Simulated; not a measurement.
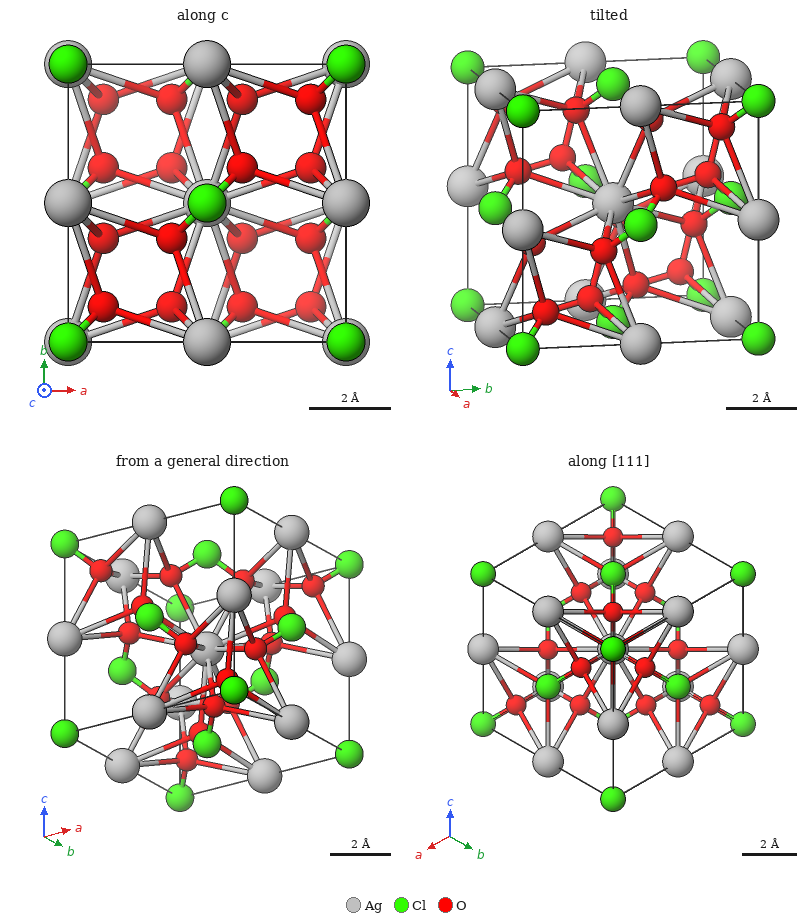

View along the c axis, slightly off an axis, from a general direction and along [111], drawn as a ball-and-stick model. The conventional unit cell is outlined; an atom on or near a face, edge or corner is repeated at each equivalent position.

Contacts drawn as bonds: Ag–O up to 3.29 Å, Cl–O up to 1.95 Å (cut-off distances).

Q: Determine the stoichiometry.

A: AgClO4. The cell holds 4 Ag, 4 Cl, 16 O, counting shared atoms by their share.

Q: What lattice type does the structure have?

A: Face-centred cubic.

Q: What does the coordination shell of O look like?

A: Three Ag and one Cl in a distorted tetrahedral arrangement (about 2.9 Å to Ag, 1.5 Å to Cl).

It goes back to a structure as deposited in the Crystallography Open Database. Earlier steps of the study may have refined or changed the cell and positions. The program was used for an electronic-structure calculation on it.

At this level of theory the cell isn't at rest (force components up to 1.8 eV/Å), so its distances can differ from those at equilibrium, the more so the softer the solid.

Timing: the run behind this (6 atoms in its input) took 50 s on 2 threads of Arm Neoverse V2, with a peak memory of 1.5 GiB. Command: `dft run input.yaml --threads 2 --pin off --max-ram 5120MiB --backend cpu --events-out ev --progress --plain --runs-dir out`. The host was shared, and the program was a development build.
